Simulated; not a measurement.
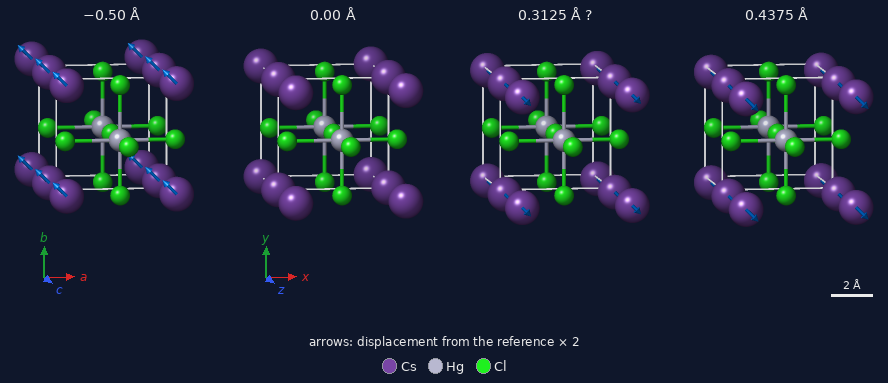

Solid CsHgCl$_{3}$ (Pm-3m): the whole Cs sublattice is shifted rigidly, along Cartesian [1 -1 0], all else fixed. The picture is a ball-and-stick view of the cell of the calculation, repeated 1 × 1 × 2 with one cell outlined, seen along the c axis, with a slight tilt. Blue arrows: displacements from the reference.

These are results of DFT PBEsol, scalar-relativistic, plane waves, PAW, not measurements. Set-up: plane-wave cutoff 420 eV; k-point mesh 10 × 10 × 10; occupations gaussian; smearing width 0.15 eV; no spin polarisation. Energies (free energies at the smearing named) are counted from the cell as listed in its source, which wasn't relaxed.

| displacement (Å) | E − E(ref) (meV/cell) |
| --- | --- |
| −0.5000 | 49.5 |
| −0.2500 | 9.0 |
| 0.0000 | 0.0 |
| 0.1250 | 2.1 |
| 0.3125 | ? |
| 0.3750 | 23.4 |
| 0.4375 | 34.6 |

> Estimate the missing energy from the other rows, and compare with the calculation.

A straight line between the two neighbours gives 18.1 meV/cell. A cubic through the four nearest rows (0.0000, 0.1250, 0.3750, 0.4375) gives, with Lagrange weights, (−0.0714)(0.0) + (0.2500)(2.1) + (1.2500)(23.4) + (−0.4286)(34.6) = 14.9 meV/cell. The calculation gives 15.1 meV/cell, so the cubic is 0.2 meV/cell too low and the straight line 3.0 meV/cell too high, as the curve bends upwards here.

The whole profile:

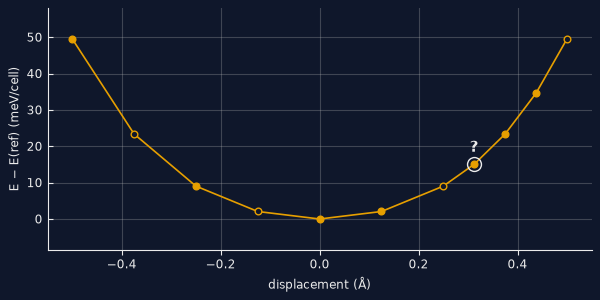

Timing: 7 of the runs behind this (PBEsol single point; inputs of 5 atoms) took 18 s to 2.1 min of wall time each (median 89 s), on one thread of Arm Neoverse V1. Launch command: `dft run input.yaml --threads 1 --pin off --max-ram 2560MiB --backend cpu --events-out ev --progress --plain --runs-dir out`. The hosts were shared with other jobs. The program was a development build.
